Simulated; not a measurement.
Single-point calculation of NiGe

- system: NiGe (8 atoms in the cell)
- method: DFT PBE, scalar-relativistic, plane waves, PAW, no spin polarisation

The structure derives from an entry of the Crystallography Open Database.

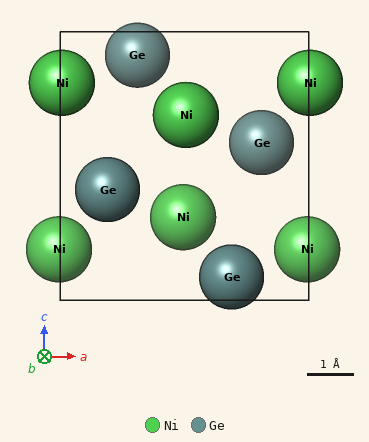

**Figure 1.** The structure as given in the input (spheres-only view of the cell of the calculation, along the b axis).

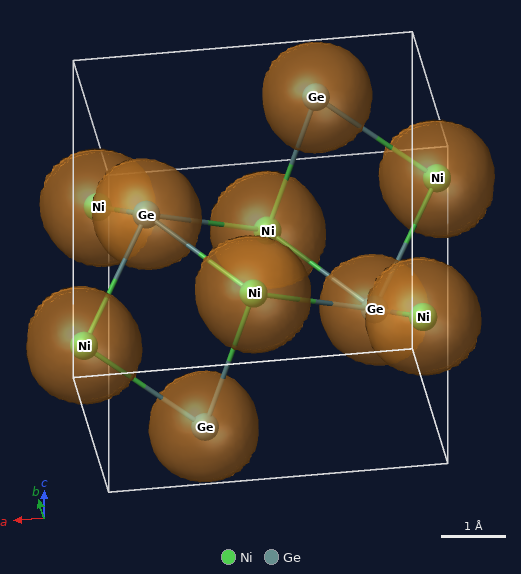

**Figure 2.** Isosurface of the valence pseudo-density at 0.6 e/Å³ (orange), seen at an oblique angle. Sticks mark near contacts. The outline is the cell set on symmetry axes. At this value the density breaks into separate islands; it holds about 80 % of the electrons treated as valence (semicore included). It is pinched off along the Ni–Ge (2.35 Å), Ni–Ge (2.41 Å), Ni–Ge (2.47 Å) and Ni–Ge (2.53 Å) contacts. On the grid the lowest density along these lines, outside the cores, is 0.46 e/Å³ (Ni–Ge, 2.35 Å), 0.42 e/Å³ (Ni–Ge, 2.41 Å), 0.37 e/Å³ (Ni–Ge, 2.47 Å) and 0.35 e/Å³ (Ni–Ge, 2.53 Å). The fields are those of the smooth PAW valence density.

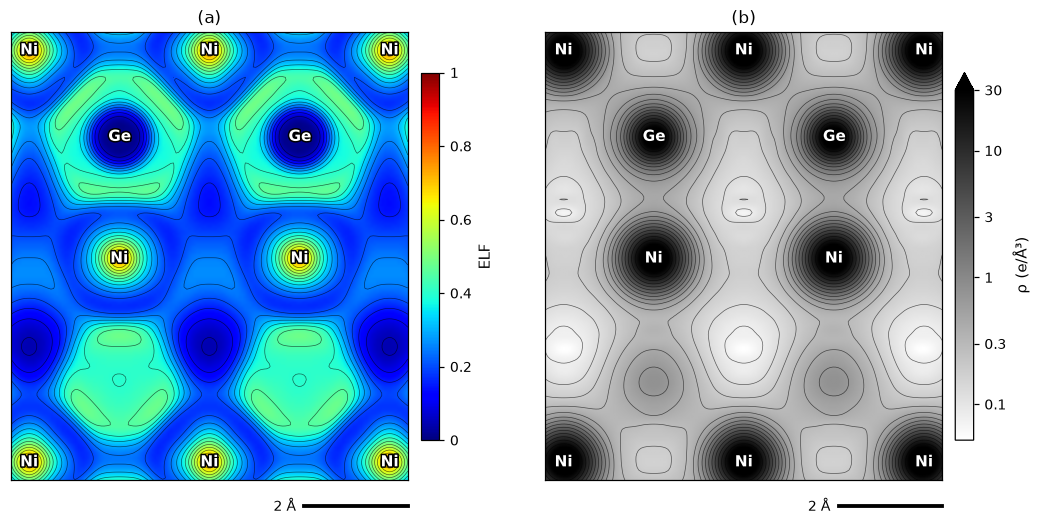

**Figure 3.** (a) electron localisation function; (b) valence pseudo-density on the (101) plane of the conventional cell. Atoms in the plane: Ni and Ge. Ni–Ge (2.41 Å): ρ is about 0.42 e/Å³ halfway; the ELF is about 0.45 at the midpoint, which marks metallic bonding. Away from the nuclei the density in this plane falls to 0.05 e/Å³ at its lowest. The strong features right at Ni lie inside the PAW spheres (semicore, d or f shells) and say nothing about bonding.

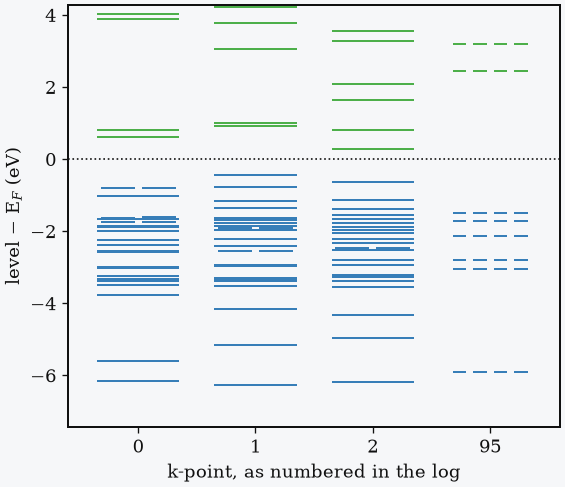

**Figure 4.** Kohn–Sham levels near the Fermi level (dotted) at the few k-points that the log prints; levels within 0.02 eV of each other stand side by side. The system is metallic on the full mesh.

These pictures come from the run below.

The input:
```yaml
crystal:
  lattice:
    - [5.3966575032, 0.0, 0.0]
    - [0.0, 3.4808800879, 0.0]
    - [0.0, 0.0, 5.8460821537]
  atoms:
    - { symbol: Ni, position: [0.9942832178, 0.75, 0.1901826721] }
    - { symbol: Ni, position: [0.0057167822, 0.25, 0.8098173279] }
    - { symbol: Ni, position: [0.5057167822, 0.25, 0.6901826721] }
    - { symbol: Ni, position: [0.4942832178, 0.75, 0.3098173279] }
    - { symbol: Ge, position: [0.8103269002, 0.75, 0.5874320993] }
    - { symbol: Ge, position: [0.1896730998, 0.25, 0.4125679007] }
    - { symbol: Ge, position: [0.6896730998, 0.25, 0.0874320993] }
    - { symbol: Ge, position: [0.3103269002, 0.75, 0.9125679007] }
basis:
  ecutwfc: 420
kpoints:
  mp_grid: { grid: [6, 10, 6] }
hamiltonian:
  xc: pbe
scf:
  occupations: { method: gaussian, width: 0.15 }
output:
  forces: true
  stress: true
  eigenvalues: true
  write_density: true
  write_potential: true
  elf: true
  volumetric_format: npy
```

Command:
```bash
dft run input.yaml --threads 2 --pin off --max-ram 5120MiB --backend cpu --events-out ev --progress --plain --runs-dir out
```

Log:
```
Engine: dft, aarch64-unknown-linux-gnu
Pseudopotentials: kind: paw
Pseudopotential: Ni, paw, valence charge 18, recommended cutoff 420 eV (normal), Ni.paw
Pseudopotential: Ge, paw, valence charge 14, recommended cutoff 420 eV (normal), Ge.paw
Functional definition: PBE
  parameter kappa = 0.804
  parameter beta = 0.06672455060314922
  exchange = pbe_x(kappa = kappa, mu = beta*pi^2/3)
  correlation = pbe_c(beta = beta)
Crystal: 8 atoms, lattice volume = 109.819 Å³
Basis set: ecut = 420 eV, 2159 PW (Γ), exchange–correlation on 80×48×80 points (8 copies of the dense FFT grid, shifted against one another)
Bands: 77, of which v1, the nominal top of the filled ones, is band 64 counted from 1 (63 counted from 0)
Symmetry: 8 space group operations
Space group: Pnma (ITA 62), of the structure as read, at distance tolerance 4.8e-5 Å
k-points: 96 of 360
Non-local potential: Ni, projectors of the file, l = 0: 3, l = 1: 2, l = 2: 3, l = 3: 1
Non-local potential: Ge, projectors of the file, l = 0: 2, l = 1: 2, l = 2: 3, l = 3: 1
PAW form: soft (Blöchl's): semilocal exchange-correlation on the pseudo side does not see the compensation charge
PAW one-centre angular grid: Ni, 590 points (default); XC on 64 Gauss nodes
PAW one-centre angular grid: Ge, 590 points (default); XC on 64 Gauss nodes
Initial density: superposition of atomic densities (neutral atoms: chi_scale 0, normalization atom), corrected by the library's trained network
Initial wavefunctions: pseudopotential atomic-orbital guess
Functional: x = pbe(κ = 0.804, μ = 0.2195149727645171), c = pbe(β = 0.06672455060314922)
SCF iter   1: F=—  HF=-40541.265416 eV  |F-HF|=—  |Δ(HF+E_count)|=         —  Δρ=3.23e-3  dr2=2.81e-3  ethr=1.77e-3  ⟨swp⟩=5.2  Hψ=23434  notcnv=0  defer=80
preconditioner: auto → Kerker (q_TF=auto, 2.799 Å⁻¹)  [metal: Δε(μ)=0.013 eV  Ē_g=16.712 eV  σ=0.150 eV  W_gap=0.05  n_scr=38 (ndim 8)  ℏωp=34.7 eV  f_vac=0.000  D(μ)=2.55/eV (n_scr^D=10)]
SCF iter   2: F=—  HF=-40541.265058 eV  |F-HF|=—  |Δ(HF+E_count)|=   3.58e-4  Δρ=1.64e-3  dr2=9.81e-4  ethr=2.19e-6  ⟨swp⟩=2.0  Hψ=14163  notcnv=0  defer=79
SCF iter   3: F=—  HF=-40541.265203 eV  |F-HF|=—  |Δ(HF+E_count)|=   1.45e-4  Δρ=4.24e-4  dr2=1.52e-4  ethr=7.66e-7  ⟨swp⟩=2.0  Hψ=9384  notcnv=0  defer=79
SCF iter   4: F=—  HF=-40541.265187 eV  |F-HF|=—  |Δ(HF+E_count)|=   1.63e-5  Δρ=1.22e-4  dr2=1.87e-5  ethr=1.19e-7  ⟨swp⟩=2.3  Hψ=9881  notcnv=0  defer=79
SCF iter   5: F=—  HF=-40541.265208 eV  |F-HF|=—  |Δ(HF+E_count)|=   2.12e-5  Δρ=4.13e-5  dr2=2.59e-6  ethr=1.46e-8  ⟨swp⟩=2.2  Hψ=10576  notcnv=0  defer=79
SCF iter   6: F=—  HF=-40541.265208 eV  |F-HF|=—  |Δ(HF+E_count)|=   3.12e-7  Δρ=1.33e-5  dr2=1.65e-7  ethr=2.02e-9  ⟨swp⟩=2.0  Hψ=11380  notcnv=0  defer=79
SCF iter   7: F=-40541.265208 eV  HF=-40541.265208 eV  |F-HF|=7.40e-8  |Δ(HF+E_count)|=   5.55e-8  Δρ=1.14e-5  dr2=8.48e-8  ethr=7.81e-11  ⟨swp⟩=12.6  Hψ=52287  notcnv=0
SCF 1 converged in 7 iterations: F = -40541.265208 eV  dr2 = 8.48e-8
  greatest PAW one-centre occupation: 1.001 electrons in one spin orbital (limit 2), on the Ni atom at site 3 (counted from 0), in its partial waves of l = 1
SCF converged after 7 iterations
Free energy (F): -40541.265208 eV
Harris-Foulkes:  -40541.265208 eV  (|F-HF|=7.40e-8)
Internal energy: -40541.236331 eV  (E = F + TS)
E sigma→0 (E₀):  -40541.250770 eV
Entropy (-TS):   -0.028876 eV (-3.610 meV/atom)
Fermi energy:    15.024365 eV
--- Per-component energies (eV) ---
  E_band       = -1622.078913
  E_kinetic    = 1585.889344
  E_local      = -23655.438276  (includes V_loc(G=0)·N_el)
  E_nonlocal   = 4225.464288
  E_hartree    = 10147.712729
  E_xc         = -644.444248
  E_vxc        = -700.104684  (∫ρ·V_xc dr)
  E_paw        = -14609.675643  (= ΣΔE_a)
  E_vpaw       = -3373.355593  (= ΣTr[D̂ρ^β])
  E_aug_tail   = 0.003342  (compensation charges beyond the density's cutoff)
  E_ewald      = -17590.747867
  E_smearing   = -0.028876  (= −TS)
  E_closure    = 0.000000  (closes the sum)
  Σ components = -40541.265208   (vs F -40541.265208, Δ=0.00e0)
--- Forces (eV/Å), atoms counted from 1 ---
  atom   1  Ni    -0.00205502     0.00000000     0.00021672
  atom   2  Ni     0.00205502     0.00000000    -0.00021672
  atom   3  Ni     0.00205502     0.00000000     0.00021672
  atom   4  Ni    -0.00205502     0.00000000    -0.00021672
  atom   5  Ge    -0.00715513     0.00000000    -0.00476087
  atom   6  Ge     0.00715513     0.00000000     0.00476087
  atom   7  Ge     0.00715513    -0.00000000    -0.00476087
  atom   8  Ge    -0.00715513     0.00000000     0.00476087
  max |Σ_I F_I| component: 8.67e-18 eV/Å
--- Stress (GPa, compression-positive) ---
        0.207284       0.000000       0.000000
        0.000000      -0.012694       0.000000
        0.000000       0.000000      -0.166762
  P = ⅓ Tr σ = 0.0093 GPa (0.093 kbar)
--- Band table (eV; the first three rows and the last of 96) ---
  k-point 0: bands = ["-88.4360", "-88.4341", "-88.4337", "-88.4318", "-48.8753", "-48.8722", "-48.8644", "-48.8566", "-48.8495", "-48.8465", "-48.8382", "-48.8353", "-48.8291", "-48.8262", "-48.8226", "-48.8209", "-9.6223", "-9.6102", "-9.6040", "-9.6014", "-9.5849", "-9.5670", "-9.5654", "-9.5617", "-9.5558", "-9.5539", "-9.5494", "-9.5403", "-9.5388", "-9.5353", "-9.5322", "-9.5249", "-9.5241", "-9.5239", "-9.5206", "-9.5206", "2.2697", "5.4116", "6.4540", "6.6664", "8.8650", "9.4297", "11.2392", "11.5153", "11.6463", "11.7058", "11.7901", "11.9909", "12.0410", "12.4418", "12.4819", "12.6442", "12.7838", "13.0334", "13.1448", "13.1698", "13.2764", "13.2874", "13.3639", "13.4015", "13.4161", "14.0009", "14.2166", "14.2280", "15.6422", "15.8212", "18.9148", "19.0434", "19.3719", "19.5717", "19.6840", "20.7116", "21.5974", "21.6342", "22.0334", "22.3509", "23.9320"]
  k-point 1: bands = ["-88.4359", "-88.4344", "-88.4333", "-88.4318", "-48.8752", "-48.8725", "-48.8638", "-48.8572", "-48.8492", "-48.8466", "-48.8380", "-48.8355", "-48.8288", "-48.8263", "-48.8225", "-48.8211", "-9.6214", "-9.6110", "-9.6037", "-9.6013", "-9.5842", "-9.5692", "-9.5643", "-9.5599", "-9.5562", "-9.5533", "-9.5496", "-9.5394", "-9.5380", "-9.5370", "-9.5312", "-9.5268", "-9.5262", "-9.5227", "-9.5206", "-9.5205", "2.3861", "4.8675", "6.7221", "6.8140", "8.7612", "9.8590", "10.8639", "11.5114", "11.6416", "11.6794", "11.7323", "12.0532", "12.0877", "12.4795", "12.4809", "12.5970", "12.7923", "13.0488", "13.1136", "13.1160", "13.1566", "13.2440", "13.3264", "13.3943", "13.6674", "13.8688", "14.2531", "14.5902", "15.9337", "16.0376", "18.0761", "18.8045", "19.2487", "19.4464", "19.7210", "20.7162", "21.6010", "21.8184", "22.3504", "22.4513", "23.8943"]
  k-point 2: bands = ["-88.4357", "-88.4349", "-88.4328", "-88.4320", "-48.8746", "-48.8731", "-48.8625", "-48.8588", "-48.8484", "-48.8470", "-48.8376", "-48.8362", "-48.8282", "-48.8268", "-48.8222", "-48.8214", "-9.6192", "-9.6132", "-9.6028", "-9.6013", "-9.5819", "-9.5734", "-9.5624", "-9.5576", "-9.5550", "-9.5519", "-9.5502", "-9.5418", "-9.5369", "-9.5363", "-9.5304", "-9.5295", "-9.5282", "-9.5219", "-9.5215", "-9.5209", "2.7311", "4.0320", "6.8731", "7.1047", "8.8244", "10.0450", "10.6864", "11.4841", "11.6299", "11.7608", "11.7926", "12.0761", "12.2323", "12.5092", "12.5443", "12.5576", "12.6815", "12.8187", "12.9787", "13.0454", "13.1443", "13.2594", "13.3641", "13.4809", "13.6270", "13.8844", "14.3811", "15.3066", "15.8346", "16.6504", "17.1062", "18.3107", "18.5792", "19.5954", "20.2764", "20.7072", "21.4715", "21.8616", "22.3317", "22.6921", "23.6369"]
  k-point 95: bands = ["-88.4338", "-88.4338", "-88.4338", "-88.4338", "-48.8678", "-48.8678", "-48.8678", "-48.8678", "-48.8367", "-48.8367", "-48.8367", "-48.8367", "-48.8314", "-48.8314", "-48.8314", "-48.8314", "-9.6062", "-9.6062", "-9.6062", "-9.6062", "-9.5715", "-9.5715", "-9.5715", "-9.5715", "-9.5450", "-9.5450", "-9.5450", "-9.5450", "-9.5314", "-9.5314", "-9.5314", "-9.5314", "-9.5180", "-9.5180", "-9.5180", "-9.5180", "6.1765", "6.1765", "6.1765", "6.1765", "9.1118", "9.1118", "9.1118", "9.1118", "11.9655", "11.9655", "11.9655", "11.9655", "12.2340", "12.2340", "12.2340", "12.2340", "12.9013", "12.9013", "12.9013", "12.9013", "13.2928", "13.2928", "13.2928", "13.2928", "13.5360", "13.5360", "13.5360", "13.5360", "17.4536", "17.4536", "17.4536", "17.4536", "18.2227", "18.2227", "18.2227", "18.2227", "21.0424", "21.0424", "21.0424", "21.0424", "22.1140"]
```

Results in brief:

```json
{"quantity": "outcome", "value": "converged"}
{"quantity": "space group (tolerance 0.01 Å)", "value": "Pnma (62)"}
{"quantity": "electrons treated", "value": "128"}
{"quantity": "free energy", "value": "−40541.2652 eV"}
{"quantity": "Fermi energy", "value": "15.024 eV"}
{"quantity": "gap on the k-point mesh", "value": "none (metallic)"}
{"quantity": "pressure", "value": "0.01 GPa"}
{"quantity": "largest force (length of the vector)", "value": "0.009 eV/Å"}
{"quantity": "hardware", "value": "2 threads of Arm Neoverse V2, 24 GiB of memory available, shared host"}
{"quantity": "wall time", "value": "31 s (CPU time 62 s)"}
{"quantity": "peak memory", "value": "0.81 GiB"}
```

Notes:

The run has no spin polarisation, so a magnetic state may lie lower.
